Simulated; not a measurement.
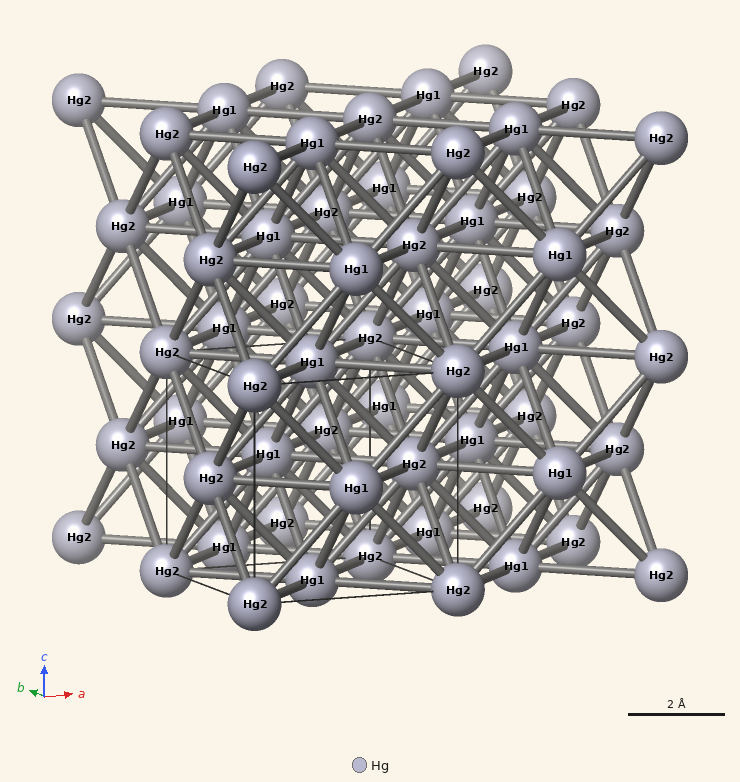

**Figure 1.** The input geometry of run A (ball-and-stick view of the cell 2 times as large as that of the calculation, set on its symmetry axes, repeated 2 × 2 × 2, seen slightly off an axis; atoms are numbered from 1 in the order of the input). Near neighbours in the crystal (not all of them lie inside the picture): Hg has 12 Hg at 3.28 Å.

**What a change does: single-point calculation on Hg**

System: Hg (Fm-3m, 2 atoms in the cell).
Method of run A: DFT PBE+D3(BJ), scalar-relativistic, plane waves, PAW, no spin polarisation.

The structure derives from a Materials Project entry. Text and figures count atoms from 1; the logs count them from 0 in places.

The input, run A:
```yaml
crystal:
  lattice:
    - [0.0, -2.3168736594, -2.3168736594]
    - [0.0, 2.3168736594, -2.3168736594]
    - [4.6337473188, 0.0, 0.0]
  atoms:
    - { symbol: Hg, position: [0.5, 0.5, 0.5] }
    - { symbol: Hg, position: [0.0, 0.0, 0.0] }
basis:
  ecutwfc: 420
kpoints:
  mp_grid: { grid: [10, 10, 8] }
hamiltonian:
  xc: pbe
  dispersion: d3bj
scf:
  occupations: { method: gaussian, width: 0.15 }
output:
  forces: true
  stress: true
  eigenvalues: true
  write_density: true
  write_potential: true
  elf: true
  volumetric_format: npy
```

Launched with:
```bash
dft run input.yaml --threads 4 --pin off --max-ram 2560MiB --backend cpu --events-out ev --progress --plain --runs-dir out
```

Hardware: 4 threads of Intel Xeon @ 2.30GHz, 28 GiB of memory available, shared host.

Output, shortened to warnings, some set-up lines, iterations and results (run A):
```
Basis set: ecut = 420 eV, 999 PW (Γ), exchange–correlation on 48×48×64 points (8 copies of the dense FFT grid, shifted against one another)
Symmetry: 32 space group operations
k-points: 105 of 800
Initial density: superposition of atomic densities (neutral atoms: chi_scale 0, normalization atom), corrected by the library's trained network
[...]
SCF iter   1: F=—  HF=-27627.656611 eV  |F-HF|=—  |Δ(HF+E_count)|=         —  Δρ=9.22e-4  dr2=2.47e-4  ethr=1.77e-3  ⟨swp⟩=5.1  Hψ=9379  notcnv=0
SCF iter   2: F=—  HF=-27627.657765 eV  |F-HF|=—  |Δ(HF+E_count)|=   1.15e-3  Δρ=5.86e-4  dr2=1.49e-4  ethr=6.18e-7  ⟨swp⟩=2.7  Hψ=5783  notcnv=0
SCF iter   3: F=—  HF=-27627.657786 eV  |F-HF|=—  |Δ(HF+E_count)|=   2.14e-5  Δρ=1.86e-4  dr2=1.59e-5  ethr=3.72e-7  ⟨swp⟩=2.5  Hψ=3693  notcnv=0
SCF iter   4: F=—  HF=-27627.657793 eV  |F-HF|=—  |Δ(HF+E_count)|=   6.39e-6  Δρ=8.25e-5  dr2=3.72e-6  ethr=3.99e-8  ⟨swp⟩=1.4  Hψ=3104  notcnv=0
SCF iter   5: F=—  HF=-27627.657796 eV  |F-HF|=—  |Δ(HF+E_count)|=   2.65e-6  Δρ=1.68e-5  dr2=1.17e-7  ethr=9.29e-9  ⟨swp⟩=2.0  Hψ=3302  notcnv=0
SCF iter   6: F=-27627.657796 eV  HF=-27627.657796 eV  |F-HF|=4.16e-9  |Δ(HF+E_count)|=   1.38e-7  Δρ=3.49e-6  dr2=4.27e-9  ethr=2.50e-10  ⟨swp⟩=7.6  Hψ=14140  notcnv=0
SCF 1 converged in 6 iterations: F = -27627.657796 eV  dr2 = 4.27e-9
SCF converged after 6 iterations
Free energy (F): -27627.657796 eV
Harris-Foulkes:  -27627.657796 eV  (|F-HF|=4.16e-9)
Internal energy: -27627.651347 eV  (E = F + TS)
E sigma→0 (E₀):  -27627.654571 eV
Entropy (-TS):   -0.006449 eV (-3.224 meV/atom)
Fermi energy:    13.731555 eV
--- Per-component energies (eV) ---
  E_band       = -807.633624
  E_kinetic    = 1209.375409
  E_local      = -5150.386769  (includes V_loc(G=0)·N_el)
  E_nonlocal   = 144.892253
  E_hartree    = 2199.990748
  E_xc         = -441.442496
  E_vxc        = -525.283033  (∫ρ·V_xc dr)
  E_paw        = -19890.147894  (= ΣΔE_a)
  E_vpaw       = -886.216775  (= ΣTr[D̂ρ^β])
  E_aug_tail   = 0.001857  (compensation charges beyond the density's cutoff)
  E_ewald      = -5699.092669
  E_disp       = -0.841786  (pairwise vdW)
  E_smearing   = -0.006449  (= −TS)
  E_closure    = 0.000000  (closes the sum)
  Σ components = -27627.657796   (vs F -27627.657796, Δ=0.00e0)
--- Forces (eV/Å), atoms counted from 1 ---
  atom   1  Hg     0.00000000    -0.00000000    -0.00000000
  atom   2  Hg     0.00000000    -0.00000000     0.00000000
  max |Σ_I F_I| component: 2.91e-30 eV/Å
--- Stress (GPa, compression-positive) ---
       -0.705849       0.000000       0.000000
        0.000000      -0.048040      -0.000000
        0.000000      -0.000000      -0.048040
  P = ⅓ Tr σ = -0.2673 GPa (-2.673 kbar)
```

For run B the input was changed thus:
```diff
+  ecutrho_ratio: 9
-  mp_grid: { grid: [10, 10, 8] }
+  mp_grid: { grid: [7, 7, 5] }
-  write_density: true
-  write_potential: true
-  elf: true
-  volumetric_format: npy
```

Predict how the results change.

The free energy of run B is 9.6 meV per atom lower, the joint effect of these numerical settings. The pressure goes from −0.27 to −0.74 GPa. The number of SCF iterations is the same. The irreducible k-points go from 105 to 30.

Output, shortened to warnings, some set-up lines, iterations and results (run B):
```
Basis set: ecut = 420 eV, 999 PW (Γ), exchange–correlation on 72×72×96 points (8 copies of the dense FFT grid, shifted against one another)
Symmetry: 32 space group operations
k-points: 30 of 245
Initial density: superposition of atomic densities (neutral atoms: chi_scale 0, normalization atom), corrected by the library's trained network
[...]
SCF iter   1: F=—  HF=-27627.675867 eV  |F-HF|=—  |Δ(HF+E_count)|=         —  Δρ=6.98e-4  dr2=1.01e-4  ethr=1.77e-3  ⟨swp⟩=5.1  Hψ=2696  notcnv=0
SCF iter   2: F=—  HF=-27627.676986 eV  |F-HF|=—  |Δ(HF+E_count)|=   1.12e-3  Δρ=3.33e-4  dr2=2.75e-5  ethr=2.53e-7  ⟨swp⟩=2.6  Hψ=1594  notcnv=0
SCF iter   3: F=—  HF=-27627.677010 eV  |F-HF|=—  |Δ(HF+E_count)|=   2.33e-5  Δρ=1.35e-4  dr2=6.63e-6  ethr=6.87e-8  ⟨swp⟩=2.0  Hψ=1077  notcnv=0
SCF iter   4: F=-27627.677010 eV  HF=-27627.677010 eV  |F-HF|=1.66e-8  |Δ(HF+E_count)|=   1.34e-7  Δρ=1.62e-5  dr2=8.83e-8  ethr=1.66e-8  ⟨swp⟩=2.0  Hψ=1077  notcnv=0
SCF iter   5: F=-27627.677010 eV  HF=-27627.677010 eV  |F-HF|=3.92e-9  |Δ(HF+E_count)|=   4.05e-8  Δρ=3.52e-6  dr2=5.33e-9  ethr=2.21e-10  ⟨swp⟩=2.0  Hψ=1080  notcnv=0
SCF iter   6: F=-27627.677010 eV  HF=-27627.677010 eV  |F-HF|=1.20e-10  |Δ(HF+E_count)|=   1.09e-9  Δρ=9.47e-7  dr2=2.84e-10  ethr=1.33e-11  ⟨swp⟩=2.0  Hψ=2022  notcnv=0
SCF 1 converged in 6 iterations: F = -27627.677010 eV  dr2 = 2.84e-10
SCF converged after 6 iterations
Free energy (F): -27627.677010 eV
Harris-Foulkes:  -27627.677010 eV  (|F-HF|=1.20e-10)
Internal energy: -27627.674329 eV  (E = F + TS)
E sigma→0 (E₀):  -27627.675669 eV
Entropy (-TS):   -0.002681 eV (-1.341 meV/atom)
Fermi energy:    13.791824 eV
--- Per-component energies (eV) ---
  E_band       = -808.014683
  E_kinetic    = 1209.070828
  E_local      = -5149.778900  (includes V_loc(G=0)·N_el)
  E_nonlocal   = 144.890824
  E_hartree    = 2199.484263
  E_xc         = -441.349790
  E_vxc        = -525.164876  (∫ρ·V_xc dr)
  E_paw        = -19890.057090  (= ΣΔE_a)
  E_vpaw       = -885.999666  (= ΣTr[D̂ρ^β])
  E_aug_tail   = -0.000009  (compensation charges beyond the density's cutoff)
  E_ewald      = -5699.092669
  E_disp       = -0.841786  (pairwise vdW)
  E_smearing   = -0.002681  (= −TS)
  E_closure    = -0.000000  (closes the sum)
  Σ components = -27627.677010   (vs F -27627.677010, Δ=0.00e0)
--- Forces (eV/Å), atoms counted from 1 ---
  atom   1  Hg    -0.00000000     0.00000000    -0.00000000
  atom   2  Hg     0.00000000     0.00000000    -0.00000000
  max |Σ_I F_I| component: 1.63e-29 eV/Å
--- Stress (GPa, compression-positive) ---
       -1.730660       0.000000       0.000000
        0.000000      -0.237850       0.000000
        0.000000       0.000000      -0.237850
  P = ⅓ Tr σ = -0.7355 GPa (-7.355 kbar)
```

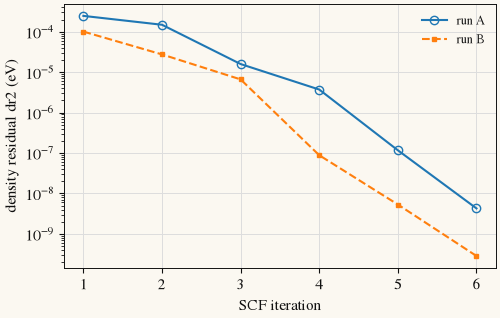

**Figure 2.** Convergence of the two runs: density residual dr2 against the SCF iteration. Run A takes 6 iterations in all, and run B takes 6.

The two runs side by side:

```tsv
quantity	run A	run B
outcome	converged	converged
free energy per atom (eV)	−13813.8289	−13813.8385
energy per atom, smearing taken to zero (eV)	−13813.8273	−13813.8378
gap on the mesh (eV)	0.00	0.00
pressure (GPa)	−0.27	−0.74
largest force (eV/Å)	0.000	0.000
SCF iterations	6	6
irreducible k-points	105	30
plane waves at Γ	999	999
wall time (shared host)	1.8 s	0.73 s
```

For both runs: Spin–orbit coupling is left out, which matters for Hg. For run B: These settings are looser than, or depart from, a standard set-up, so the numbers are not reference values for this system.
